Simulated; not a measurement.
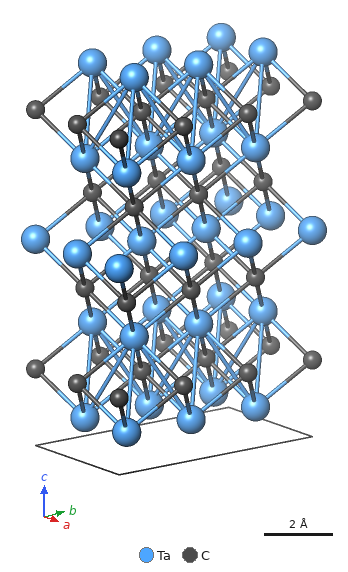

A slab of composition Ta$_{5}$C$_{4}$ (cut from the Fm-3m phase), before the relaxation. A ball-and-stick model of the 2 × 3 repeat of the cell, outlined in the plane, without the vacuum, seen slightly off an axis.

Case: (1 1 1) slab, atoms relaxed. The slab is the (1 1 1) face of TaC.

Level of theory: DFT PBE, scalar-relativistic, plane waves, PAW.

The input:
```yaml
crystal:
  lattice:
    - [3.1644852889, 0.0, 0.0]
    - [-1.5822426445, 2.7405246501, 0.0]
    - [0.0, 0.0, 25.3351656753]
  atoms:
    - { symbol: Ta, position: [0.6666666667, 0.3333333333, 0.2960312199] }
    - { symbol: C, position: [0.0, 0.0, 0.3470234149] }
    - { symbol: Ta, position: [0.3333333333, 0.6666666667, 0.3980156099] }
    - { symbol: C, position: [0.6666666667, 0.3333333333, 0.449007805] }
    - { symbol: Ta, position: [0.0, 0.0, 0.5] }
    - { symbol: C, position: [0.3333333333, 0.6666666667, 0.550992195] }
    - { symbol: Ta, position: [0.6666666667, 0.3333333333, 0.6019843901] }
    - { symbol: C, position: [0.0, 0.0, 0.6529765851] }
    - { symbol: Ta, position: [0.3333333333, 0.6666666667, 0.7039687801] }
basis:
  ecutwfc: 420
kpoints:
  mp_grid: { grid: [12, 12, 1] }
hamiltonian:
  xc: pbe
scf:
  occupations: { method: gaussian, width: 0.1 }
output:
  forces: true
  eigenvalues: true
  write_density: true
  write_potential: true
  elf: true
  volumetric_format: npy
relax:
  adjacent_minimum: "off"
  f_tol: 0.02
  max_steps: 60
efield:
  axis: 3
  dipole_correction: true
  ramp_width: 0.04
```

Launched with:
```bash
dft run input.yaml --threads 1 --pin off --max-ram 2560MiB --backend cpu --events-out ev --progress --plain --runs-dir out
```

Predict the outcome.

Answer. Over 5 geometry steps the energy falls by 0.357 eV per cell of the calculation. The largest force component goes from 1.8 to 0.0052 eV/Å. The largest moves, 0.14 Å, are those of Ta1 and Ta9. Ta9 goes along the normal (−c). By element the largest moves are Ta 0.14 Å, C 0.05 Å. The lattice vectors keep their values. Near-neighbour distances that change, for instance: Ta1–Ta3 3.164 → 3.046 Å, C8–Ta9 2.238 → 2.135 Å, C2–Ta3 2.238 → 2.261 Å, C6–Ta7 2.238 → 2.250 Å. Among the angles between lasting bonds that change: C2–Ta1–Ta3 90.0° → 95.7°, C2–Ta1–C2 90.0° → 95.7°, Ta1–C2–Ta1 90.0° → 95.7°. Cost: 2.6 min on 1 thread of Intel(R) Xeon(R) Platinum 8259CL CPU @ 2.50GHz (Skylake/Cascade Lake) (shared host), peak memory 0.53 GiB.

The end point in the same view:

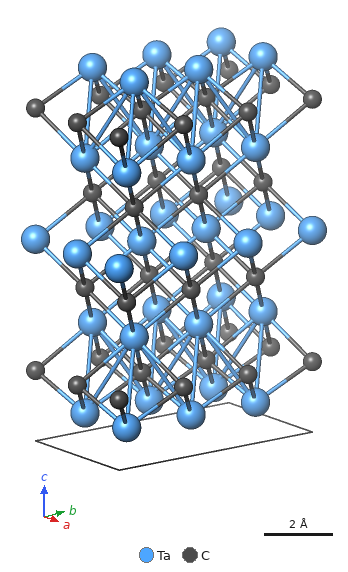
